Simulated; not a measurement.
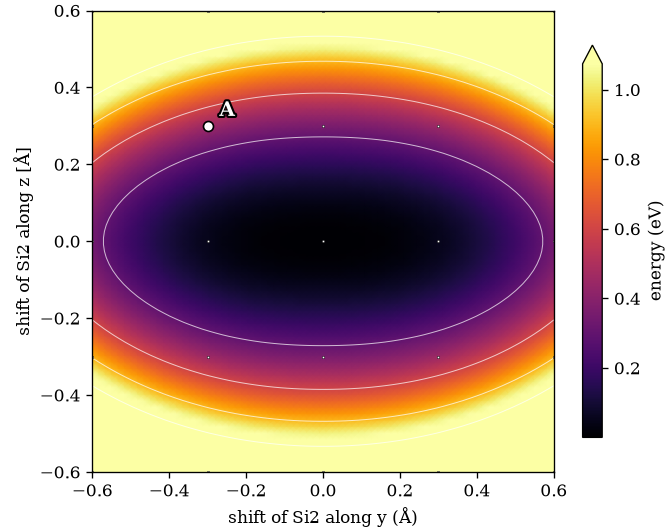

TiSi (Cmmm, No. 65; 2 atoms in the cell). 
- Atom Si2 is moved over a plane while all other atoms and the cell stay fixed (its periodic images move with it) (x along [1 0 0], y along [0 1 0], z along [0 0 1] of the conventional cell).
- Coordinates scanned: (1) shift of Si2 along y; (2) shift of Si2 along z.
- The grid has 5 × 5 points; 9 points were computed and 16 follow by symmetry.
- Points are written as (first, second).
- All energies are given in eV per cell relative to the lowest grid point.
- The reference cell is the one listed in the database, not relaxed at this level.
- Level of theory: DFT PBEsol, scalar-relativistic, plane waves, PAW. Settings: cutoff 420 eV, k-mesh 18×18×12 in the order of the run's cell vectors, gaussian smearing 0.15 eV, no spin polarisation.

Drawn: a smooth colour map with a few white contour lines, dots at the grid points, one colour for all values above the top of the scale, the point A. Between grid points the surface is interpolated.

> Which way does the force act at A, and how strong is it?

A, at (−0.3 Å, 0.3 Å), is not a stationary point. The computed force is 2.9 eV/Å in the plane, pointing down in the picture (components 0.7 and −2.8 eV/Å).
